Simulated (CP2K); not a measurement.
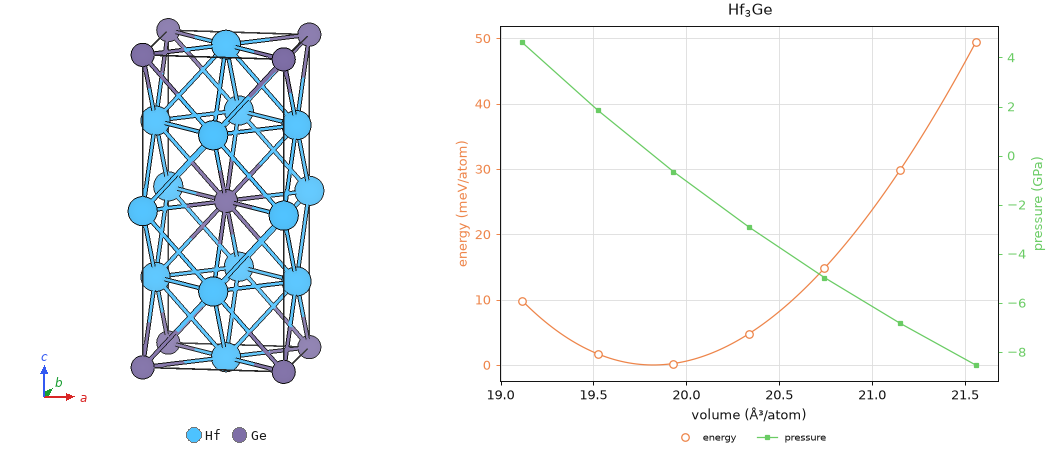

Plotted: energy and pressure against volume for Hf₃Ge, space group I4/mmm (No. 139). The conventional cell is drawn beside the plot.

The given structure:
```xyz
4
Lattice="5.5028 0.0000 0.0000 2.3156 4.9919 0.0000 -3.9092 -2.4960 2.9613" Properties=species:S:1:pos:R:3 pbc="T T T"
Hf    3.9092    2.4960    0.0000
Hf    1.1578    2.4960    1.4807
Hf    2.7514    0.0000    1.4807
Ge    0.0000    0.0000    0.0000
```

How it was computed, with CP2K 2026.2: DFT in Gaussian orbitals with a plane-wave density, no spin polarisation; energies at scaled volumes of the given cell, shape and fractions fixed, counted from the fit's minimum, third-order Birch-Murnaghan fit. Level: PBEsol.

```tsv
setting	value
k mesh	9×9×9
occupations	Fermi–Dirac
smearing width	0.05 eV
potentials	GTH PBE with UZH TZVP basis
density cutoff	6123 eV
program settings	ngrids 4, basis sets Hf TZVP-MOLOPT-PBE-GTH-q12, basis sets Ge TZVP-MOLOPT-PBE-GTH-q4, cutoff ry 450 Ry, rel cutoff ry 60 Ry
```

**Give the fitted equation-of-state parameters.**

A third-order Birch–Murnaghan fit gives V0 = 19.82 Å³/atom, B0 = 119 GPa and B′ = 3.8.

**How does the pressure vary with volume?**

It falls from 4.61 GPa at volume 19.12 Å³/atom to −8.53 GPa at 21.56 Å³/atom, and changes sign near 19.82 Å³/atom.

Limits of the calculation: the atomic fractions, and in a volume scan the shape, are frozen while scaling, which makes layered, chain and framework solids too stiff.

Cost: the PBEsol equation of state behind this (4 atoms in its input) took 6.1 min of wall time on 3 threads of Arm Neoverse V2. The host was shared with other jobs, which can slow a run.
